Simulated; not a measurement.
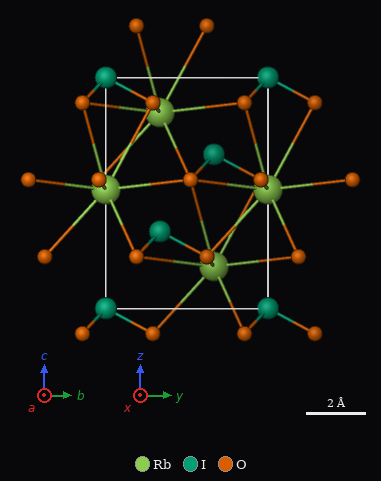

A scan of solid RbIO3 (R3m): the ratio of the cell's length along z to its lengths across, counted as 1 for the reference, is changed at fixed volume (a c/a path), with the atoms kept at their fractional coordinates. x, y and z are the Cartesian axes of the input. The picture shows the reference cell. Style: ball-and-stick. Shown: the conventional cell (3 times the calculation's cell), along the a axis. Lengths and directions refer to the drawn axes.

Computed with DFT PBE, scalar-relativistic, plane waves, PAW. Set-up: plane-wave cutoff 420 eV; k-point mesh 6 × 6 × 6; occupations gaussian; smearing width 0.05 eV; no spin polarisation. Energies (free energies at the smearing named) are counted from the cell as listed in its source, which wasn't relaxed.

```xyz
5
Lattice="3.1877 1.8404 2.6221 -3.1877 1.8404 2.6221 0.0000 -3.6809 2.6221" Properties=species:S:1:pos:R:3 pbc="T T T"
Rb    0.0000    0.0000    4.0562
I     0.0000    0.0000    0.0083
O    -1.8024    1.0406    1.7699
O     0.0000   -2.0812    1.7699
O     1.8024    1.0406    1.7699
```

> Give the energy at each point (the relative ratio: 0.85, 0.92, 0.96, 1.00, 1.10, 1.20).

```tsv
axial ratio over its reference value	E − E(ref) (meV/atom)
0.85	53.3
0.92	10.1
0.96	0.7
1.00	0.0
1.10	29.0
1.20	91.3
```

The lowest computed point lies at the relative ratio 1.00 (0.0 meV/atom). The end points stand at 53.3 meV/atom (0.85) and 91.3 meV/atom (1.20). The unrelaxed reference is under a pressure of 4.0 GPa. The distortion keeps the space group R3m. At the relative ratio 1.20 the cell of the drawing goes a 6.375 → 6.000 Å, b 6.375 → 6.000 Å, c 7.866 → 8.883 Å.

Timing: 6 of the runs behind this (PBE single point; inputs of 5 atoms) needed 14 s of wall time each, on one thread (processor not recorded). The program was a development build.
